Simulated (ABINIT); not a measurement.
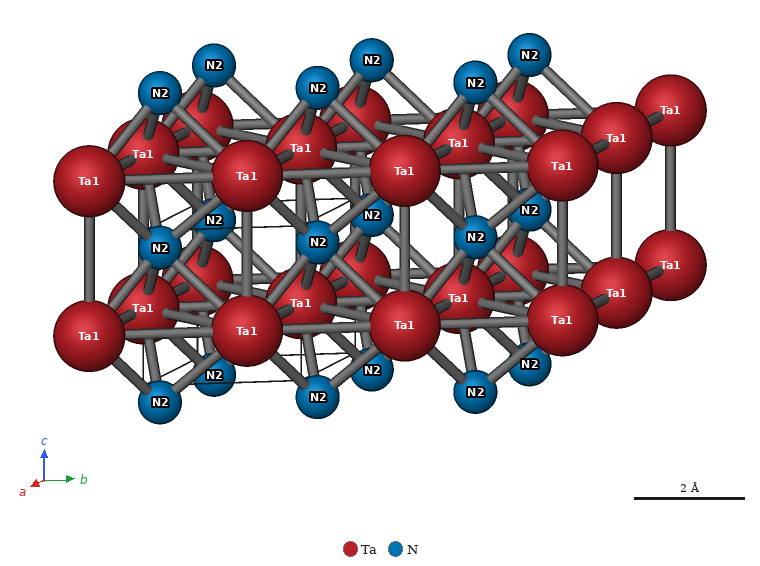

**Figure 1.** The structure as given in the input (ball-and-stick view of the cell of the calculation, repeated 2 × 3 × 2, seen slightly off an axis; atoms are numbered from 1 in the order of the input). An atom can appear more than once, as a periodic image. Near neighbours in the periodic cell (some may lie outside the picture): Ta has 6 N at 2.23 Å and 8 Ta at 2.88 to 2.94 Å; N has 6 Ta at 2.23 Å.

Geometry relaxation of TaN (part 1 of 2)

TaN (2 atoms in the cell), computed with Kohn-Sham DFT of a periodic cell, PBE, unnamed-code PAW PBE default generated set, frozen core, no spin polarisation (ABINIT 10.8.3).

The structure derives from an entry of the Crystallography Open Database.

**Output**
```
.Version 10.8.3 of ABINIT
 Symmetries : space group P-6 m 2 (#187); Bravais hP (primitive hexag.)
================================================================================
 Values of the parameters that define the memory need of the present run
     intxc =       0    ionmov =       2      iscf =      17    lmnmax =      26
     lnmax =       8     mgfft =      24  mpssoang =       4    mqgrid =    3001
     natom =       2  nloc_mem =       2    nspden =       1   nspinor =       1
    nsppol =       1      nsym =      12    n1xccc =       1    ntypat =       2
    occopt =       3   xclevel =       2
       mpw =         580          nfft =       13824          nkpt =          70
 PAW method is used; the additional fine FFT grid is defined by:
   mgfftf=        32    nfftf =     30720
================================================================================
================================================================================

--------------------------------------------------------------------------------
------------- Echo of variables that govern the present computation ------------
--------------------------------------------------------------------------------
 -outvars: echo values of preprocessed input variables --------
            acell      1.0000000000E+00  1.0000000000E+00  1.0000000000E+00 Bohr
              amu      1.80947900E+02  1.40067400E+01
          chkprim           0
      chksymtnons           0
          dilatmx      1.08000000E+00
             ecut      1.60000000E+01 Hartree
           ecutsm      5.00000000E-01 Hartree
           enunit           2
           ionmov           2
                       outvar_i_n : Printing only first  50 k-points.
              ixc          11
                       outvar_i_n : Printing only first  50 k-points.
         kptrlatt       10    0    0      0   10    0      0    0    9
          kptrlen      4.90327238E+01
            natom           2
            nband          13
            ngfft          24      24      24
          ngfftdg          32      32      30
             nkpt          70
            nstep         100
             nsym          12
            ntime          60
           ntypat           2
                       prtocc : prtvol=0, do not print more k-points.
           occopt           3
          optcell           2
        pawecutdg      3.20000000E+01 Hartree
          pawovlp     -1.0000000000E+00
         pawxcdev           0
           prtden           0
        prtebands           0
           prteig           0
            prtwf           0
            rprim      5.5520153542E+00  0.0000000000E+00  0.0000000000E+00
                      -2.7760076771E+00  4.8081863389E+00  0.0000000000E+00
                       0.0000000000E+00  0.0000000000E+00  5.4480804173E+00
          spgroup         187
           tolsym      1.00000000E-06
           tolvrs      1.00000000E-09
           tsmear      1.83747000E-03 Hartree
            typat      1  2
           useylm           1
                       outvars : Printing only first  50 k-points.
           xangst      0.0000000000E+00  0.0000000000E+00  1.4415000000E+00
                       1.4689999990E+00  8.4812754486E-01  9.7689735801E-10
            xcart      0.0000000000E+00  0.0000000000E+00  2.7240402105E+00
                       2.7760076771E+00  1.6027287796E+00  1.8460684598E-09
             xred      0.0000000000E+00  0.0000000000E+00  5.0000000034E-01
                       6.6666666667E-01  3.3333333333E-01  3.3884750561E-10
            znucl       73.00000    7.00000

================================================================================

 chkinp: Checking input parameters for consistency.

================================================================================
== DATASET  1 ==================================================================

--- !DatasetInfo
iteration_state: {dtset: 1, }
dimensions: {natom: 2, nkpt: 70, mband: 13, nsppol: 1, nspinor: 1, nspden: 1, mpw: 580, }
cutoff_energies: {ecut:  16.0, pawecutdg:  32.0, }
electrons: {nelect:   1.80000000E+01, charge:   0.00000000E+00, occopt:   3.00000000E+00, tsmear:   1.83747000E-03, }
meta: {optdriver: 0, ionmov: 2, optcell: 2, iscf: 17, paral_kgb: 0, }
...

 Exchange-correlation functional for the present dataset will be:
  GGA: Perdew-Burke-Ernzerhof functional - ixc=11
  J.P.Perdew, K.Burke, M.Ernzerhof, PRL 77, 3865 (1996)

 Real(R)+Recip(G) space primitive vectors, cartesian coordinates (Bohr,Bohr^-1):
 R(1)=  5.5520154  0.0000000  0.0000000  G(1)=  0.1801148  0.1039893  0.0000000
 R(2)= -2.7760077  4.8081863  0.0000000  G(2)=  0.0000000  0.2079786  0.0000000
 R(3)=  0.0000000  0.0000000  5.4480804  G(3)=  0.0000000  0.0000000  0.1835509
 Unit cell volume ucvol=  1.4543718E+02 bohr^3
 Angles (23,13,12)=  9.00000000E+01  9.00000000E+01  1.20000000E+02 degrees

 Coarse grid specifications (used for wave-functions):

 getcut: wavevector=  0.0000  0.0000  0.0000  ngfft=  24  24  24
         ecut(hartree)=     18.662   => boxcut(ratio)=   2.22286

 getcut : COMMENT -
  Note that boxcut > 2.2 ; recall that boxcut=Gcut(box)/Gcut(sphere) = 2
  is sufficient for exact treatment of convolution.
  Such a large boxcut is a waste : you could raise ecut
  e.g. ecut=   23.053184 Hartrees makes boxcut=2

 Fine grid specifications (used for densities):

 getcut: wavevector=  0.0000  0.0000  0.0000  ngfft=  32  32  30
         ecut(hartree)=     37.325   => boxcut(ratio)=   2.00223

--- Pseudopotential description ------------------------------------------------
- pspini: atom type   1  psp file is ./Ta.GGA_PBE-dft.xml
 Pseudopotential format is: paw10
 basis_size (lnmax)=  8 (lmn_size= 26), orbitals=   0   0   0   1   1   2   2   3
 Spheres core radius: rc_sph= 2.63805767
 Shapefunction is NUMERIC type: directly read from atomic data file
 Radius for shape functions =  2.63805767
 Compensation charge density is not taken into account in XC energy/potential

- pspini: atom type   2  psp file is ./N.GGA_PBE-dft.xml
 Pseudopotential format is: paw10
 basis_size (lnmax)=  5 (lmn_size= 13), orbitals=   0   0   1   1   2
 Spheres core radius: rc_sph= 1.93318983
 Shapefunction is NUMERIC type: directly read from atomic data file
 Radius for shape functions =  1.93318983
 Compensation charge density is not taken into account in XC energy/potential

   7.61081383E+02                                ecore*ucvol(ha*bohr**3)
--------------------------------------------------------------------------------

================================================================================

=== [ionmov= 2] Broyden-Fletcher-Goldfarb-Shanno method (forces)
================================================================================

--- Iteration: ( 1/60) Internal Cycle: (1/1)
--------------------------------------------------------------------------------

---SELF-CONSISTENT-FIELD CONVERGENCE--------------------------------------------

--- !BeginCycle
iteration_state: {dtset: 1, itime: 1, icycle: 1, }
solver: {iscf: 17, nstep: 100, nline: 4, wfoptalg: 10, }
tolerances: {tolvrs: 1.00E-09, }
...

     iter   Etot(hartree)      deltaE(h)  residm     nres2
 ETOT  1  -68.436539279766    -6.844E+01 1.834E+00 1.320E+01
 ETOT  2  -69.073630908610    -6.371E-01 3.153E-02 9.927E+00
 ETOT  3  -69.049930226073     2.370E-02 6.699E-03 7.563E-01
 ETOT  4  -69.050354456554    -4.242E-04 2.083E-03 4.639E-02
 ETOT  5  -69.050295830658     5.863E-05 4.222E-04 3.865E-03
 ETOT  6  -69.050289396919     6.434E-06 7.790E-04 4.694E-04
 ETOT  7  -69.050288173077     1.224E-06 1.359E-04 3.168E-05
 ETOT  8  -69.050288175763    -2.686E-09 5.707E-04 4.786E-07
 ETOT  9  -69.050288174548     1.215E-09 5.120E-05 4.654E-08
 ETOT 10  -69.050288174534     1.333E-11 2.697E-04 9.017E-09
 ETOT 11  -69.050288174523     1.181E-11 1.846E-05 5.825E-10

 At SCF step   11       nres2   =  5.82E-10 < tolvrs=  1.00E-09 =>converged.

 Cartesian components of stress tensor (hartree/bohr^3)
  sigma(1 1)= -1.47541625E-04  sigma(3 2)=  0.00000000E+00
  sigma(2 2)= -1.47541624E-04  sigma(3 1)=  0.00000000E+00
  sigma(3 3)= -1.82803449E-04  sigma(2 1)=  0.00000000E+00

--- !ResultsGS
iteration_state: {dtset: 1, itime: 1, icycle: 1, }
comment   : Summary of ground state results
lattice_vectors:
- [  5.5520154,   0.0000000,   0.0000000, ]
- [ -2.7760077,   4.8081863,   0.0000000, ]
- [  0.0000000,   0.0000000,   5.4480804, ]
lattice_lengths: [   5.55202,    5.55202,    5.44808, ]
lattice_angles: [ 90.000,  90.000, 120.000, ] # degrees, (23, 13, 12)
lattice_volume:   1.4543718E+02
convergence: {deltae:  1.181E-11, res2:  5.825E-10, residm:  1.846E-05, diffor: null, }
etotal    :  -6.90502882E+01
entropy   :   0.00000000E+00
fermie    :   4.55742548E-01
cartesian_stress_tensor: # hartree/bohr^3
- [ -1.47541625E-04,   0.00000000E+00,   0.00000000E+00, ]
- [  0.00000000E+00,  -1.47541624E-04,   0.00000000E+00, ]
- [  0.00000000E+00,   0.00000000E+00,  -1.82803449E-04, ]
pressure_GPa:   4.6866E+00
xred      :
- [  0.0000E+00,   0.0000E+00,   5.0000E-01, Ta]
- [  6.6667E-01,   3.3333E-01,   3.3885E-10,  N]
cartesian_forces: # hartree/bohr
- [ -2.90991114E-28,  -1.68003798E-28,  -0.00000000E+00, ]
- [  2.90991114E-28,   1.68003798E-28,  -0.00000000E+00, ]
force_length_stats: {min:   3.36007596E-28, max:   3.36007596E-28, mean:   3.36007596E-28, }
...

 Integrated electronic density in atomic spheres:
 ------------------------------------------------
 Atom  Sphere_radius  Integrated_density
    1        2.63806         11.65573480
    2        1.93319          5.06499120

---OUTPUT-----------------------------------------------------------------------

 Cartesian coordinates (xcart) [bohr]
  0.00000000000000E+00  0.00000000000000E+00  2.72404021049607E+00
  2.77600767710000E+00  1.60272877963333E+00  1.84606845976405E-09
 Reduced coordinates (xred)
  0.00000000000000E+00  0.00000000000000E+00  5.00000000338847E-01
  6.66666666666667E-01  3.33333333333333E-01  3.38847505609863E-10
 Cartesian forces (fcart) [Ha/bohr]; max,rms= 2.90991E-28 1.93994E-28 (free atoms)
 -2.90991114185315E-28 -1.68003798108024E-28 -0.00000000000000E+00
  2.90991114185315E-28  1.68003798108024E-28 -0.00000000000000E+00
 Gradient of E wrt nuclear positions in reduced coordinates (gred)
  1.61558713389263E-27 -1.71865246466798E-43  0.00000000000000E+00
 -1.61558713389263E-27  1.71865246466798E-43 -0.00000000000000E+00
 Scale of Primitive Cell (acell) [bohr]
  1.00000000000000E+00  1.00000000000000E+00  1.00000000000000E+00
 Real space primitive translations (rprimd) [bohr]
  5.55201535420000E+00  0.00000000000000E+00  0.00000000000000E+00
 -2.77600767710000E+00  4.80818633890000E+00  0.00000000000000E+00
  0.00000000000000E+00  0.00000000000000E+00  5.44808041730000E+00
 Unitary Cell Volume (ucvol) [Bohr^3]=  1.45437184368947E+02
 Angles (23,13,12)= [degrees]
  9.00000000000000E+01  9.00000000000000E+01  1.20000000000198E+02
 Lengths [Bohr]
  5.55201535420000E+00  5.55201535416669E+00  5.44808041730000E+00
 Stress tensor in cartesian coordinates (strten) [Ha/bohr^3]
 -1.47541624518278E-04  0.00000000000000E+00  0.00000000000000E+00
  0.00000000000000E+00 -1.47541623945042E-04  0.00000000000000E+00
  0.00000000000000E+00  0.00000000000000E+00 -1.82803449113984E-04
 Total energy (etotal) [Ha]= -6.90502881745225E+01

--- Iteration: ( 2/60) Internal Cycle: (1/1)
--------------------------------------------------------------------------------

---SELF-CONSISTENT-FIELD CONVERGENCE--------------------------------------------

--- !BeginCycle
iteration_state: {dtset: 1, itime: 2, icycle: 1, }
solver: {iscf: 17, nstep: 100, nline: 4, wfoptalg: 10, }
tolerances: {tolvrs: 1.00E-09, }
...

     iter   Etot(hartree)      deltaE(h)  residm     nres2
 ETOT  1  -69.050705651779    -6.905E+01 1.426E-05 1.883E-01
 ETOT  2  -69.050459235035     2.464E-04 1.300E-05 8.558E-03
 ETOT  3  -69.050448502380     1.073E-05 2.801E-05 2.434E-03
 ETOT  4  -69.050443428314     5.074E-06 1.134E-05 2.973E-04
 ETOT  5  -69.050443159015     2.693E-07 1.216E-05 1.228E-05
 ETOT  6  -69.050443183279    -2.426E-08 9.866E-06 2.021E-06
 ETOT  7  -69.050443180499     2.780E-09 9.718E-06 1.684E-07
 ETOT  8  -69.050443180134     3.648E-10 1.063E-05 5.509E-09
 ETOT  9  -69.050443180126     8.441E-12 6.665E-06 8.385E-10

 At SCF step    9       nres2   =  8.38E-10 < tolvrs=  1.00E-09 =>converged.

 Cartesian components of stress tensor (hartree/bohr^3)
  sigma(1 1)=  8.36777329E-06  sigma(3 2)=  0.00000000E+00
  sigma(2 2)=  8.36777385E-06  sigma(3 1)=  0.00000000E+00
  sigma(3 3)=  1.49264739E-05  sigma(2 1)=  0.00000000E+00

--- !ResultsGS
iteration_state: {dtset: 1, itime: 2, icycle: 1, }
comment   : Summary of ground state results
lattice_vectors:
- [  5.5765900,   0.0000000,   0.0000000, ]
- [ -2.7882950,   4.8294686,   0.0000000, ]
- [  0.0000000,   0.0000000,   5.4779583, ]
lattice_lengths: [   5.57659,    5.57659,    5.47796, ]
lattice_angles: [ 90.000,  90.000, 120.000, ] # degrees, (23, 13, 12)
lattice_volume:   1.4753218E+02
convergence: {deltae:  8.441E-12, res2:  8.385E-10, residm:  6.665E-06, diffor: null, }
etotal    :  -6.90504432E+01
entropy   :   0.00000000E+00
fermie    :   4.48177694E-01
cartesian_stress_tensor: # hartree/bohr^3
- [  8.36777329E-06,   0.00000000E+00,   0.00000000E+00, ]
- [  0.00000000E+00,   8.36777385E-06,   0.00000000E+00, ]
- [  0.00000000E+00,   0.00000000E+00,   1.49264739E-05, ]
pressure_GPa:  -3.1051E-01
xred      :
- [ -6.9882E-29,  -3.4941E-29,   5.0000E-01, Ta]
- [  6.6667E-01,   3.3333E-01,   3.3885E-10,  N]
cartesian_forces: # hartree/bohr
- [  9.65695970E-29,   5.57544828E-29,  -0.00000000E+00, ]
- [ -9.65695970E-29,  -5.57544828E-29,  -0.00000000E+00, ]
force_length_stats: {min:   1.11508966E-28, max:   1.11508966E-28, mean:   1.11508966E-28, }
...

 Integrated electronic density in atomic spheres:
 ------------------------------------------------
 Atom  Sphere_radius  Integrated_density
    1        2.63806         11.63296741
    2        1.93319          5.04996541

---OUTPUT-----------------------------------------------------------------------
```

Hardware: the PBE cell relaxation behind this (2 atoms in its input), on one thread of Arm Neoverse V2. Command: `abinit run.abi > log 2>&1`.
